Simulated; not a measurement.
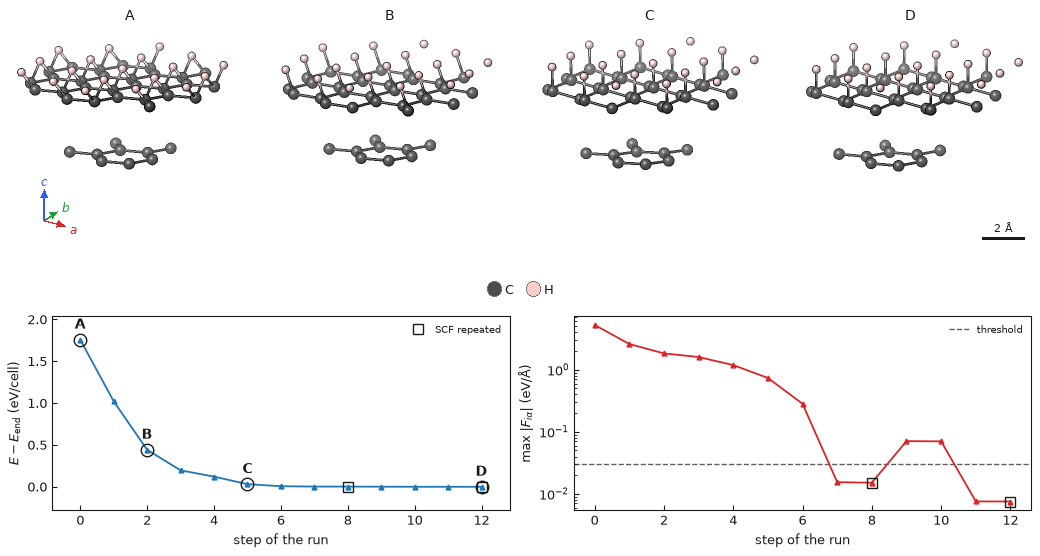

Frames of a constrained relaxation of a slab of composition HC$_{10}$ (cut from the Fmmm phase), marked on the history of the run. A ball-and-stick model of the atoms within 5.0 Å of the atom that moves most (axes of the 3 × 3 repeat of the cell, outlined in the plane, without the vacuum), seen slightly off an axis.

Case: H put at a bridge C-C site. The slab is the (0 0 1) face of C with H on it. 4 atoms are held fixed.

These are results of DFT PBE+D3(BJ), scalar-relativistic, plane waves, PAW, not measurements. (plane-wave cutoff 420 eV; k-point mesh 12 × 12 × 1; occupations gaussian; smearing width 0.1 eV; no spin polarisation; dipole correction; atoms relaxed in a fixed cell; force threshold 0.03 eV/Å; at most 70 steps)

Q: Describe the path.

A: The H atom moves most: 0.74 Å at 78° to the normal (+c side). Largest moves by element: H 0.74 Å, C 0.58 Å. The cell doesn't change. Some distances before and after: C–H 1.469 → 2.026 Å, C–H 1.071 → 1.174 Å, C–C 1.423 → 1.448 Å. Bond angles that change, for instance: C–C–H 131.7° → 100.5°, C–C–H 70.6° → 100.7°, C–C–C 120.0° → 116.7°. The energy falls by 1.758 eV per cell of the calculation in 10 accepted moves (12 points after the start). The largest force component goes from 5.3 to 0.0075 eV/Å. 2 steps only repeated the SCF at the same geometry. The forces were under the threshold at step 7 (counted from 0), but the run went on from there. The run may lie on a higher electronic state than the lowest, so the end point isn't shown to be the ground-state structure. From step 0 to 2: a C atom moves most (0.34 Å), energy −1.316 eV per cell of the calculation. From step 2 to 5: the H atom moves most (0.34 Å), energy −0.411 eV per cell of the calculation. From step 5 to 12: C atoms move most (0.35 Å), energy −31.2 meV per cell of the calculation.

```
step  E − E(0), meV/atom  largest force component, eV/Å                         note
   0                0.00                         5.2662                             
   1              -67.04                         2.6015                             
   2             -119.65                         1.8323                             
   3             -141.98                         1.6036                             
   4             -148.81                         1.1876                             
   5             -157.02                         0.7379                             
   6             -159.23                         0.2833                             
   7             -159.63                         0.0154                             
   8             -159.63                         0.0151  same geometry, SCF repeated
   9             -159.76                         0.0708                             
  10             -159.83                         0.0702                             
  11             -159.86                         0.0076                             
  12             -159.86                         0.0075  same geometry, SCF repeated
```

Limits of the set-up: the periodic images lie only 2.5 Å apart, so the values are limited by the cell's size.

The PBE+D3(BJ) relaxation behind this (11 atoms in its input) took 5 min of wall time on one thread of Intel Xeon 6975P-C (Granite Rapids), with a peak memory of 0.66 GiB. Launch command: `dft run input.yaml --threads 1 --pin off --max-ram 2560MiB --backend cpu --events-out ev --progress --plain --runs-dir out`. The host was shared with other jobs. The program was a development build.
